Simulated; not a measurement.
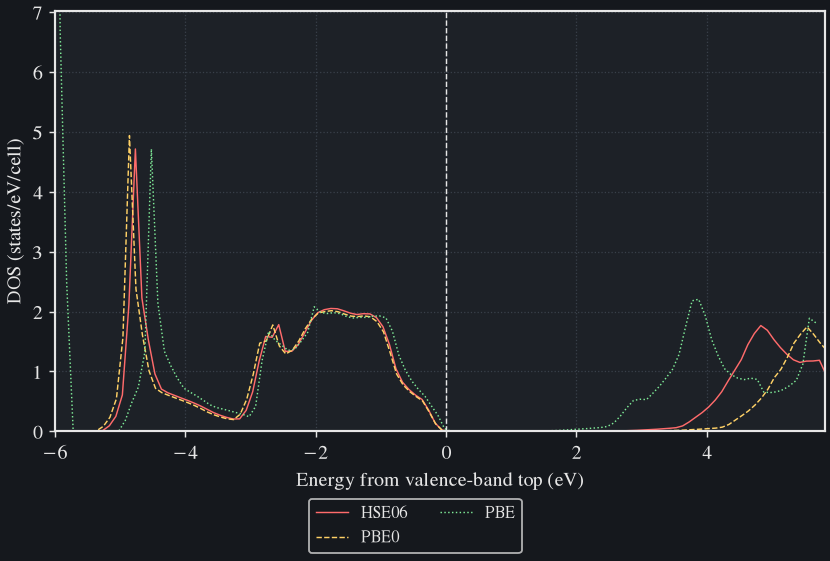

Total densities of states of ZnSe, space group F-43m (No. 216), 2 atoms in the cell, by three methods on the same cell. Each is counted from its own valence-band top.

How do the methods compare?

HSE06 gives a gap of 2.26 eV, PBE0 gives a gap of 2.88 eV and PBE gives a gap of 1.15 eV.

Settings. HSE06: DFT HSE06, scalar-relativistic, plane waves, PAW, no spin polarisation, 6×6×6 k mesh, 420 eV cutoff. PBE0: DFT PBE0, scalar-relativistic, plane waves, PAW, no spin polarisation, 6×6×6 k mesh, 420 eV cutoff. PBE: DFT PBE, scalar-relativistic, plane waves, PAW, no spin polarisation, 8×8×8 k mesh, 420 eV cutoff, Gaussian smearing of 0.02 eV.

Timing: 3 timed runs behind this (inputs of 2 atoms) took 27 s to 5.2 min of wall time each, on 1 to 2 threads of Arm Neoverse V1 or Intel Xeon Platinum 8375C (Ice Lake). The hosts were shared with other jobs. The program was a development build.
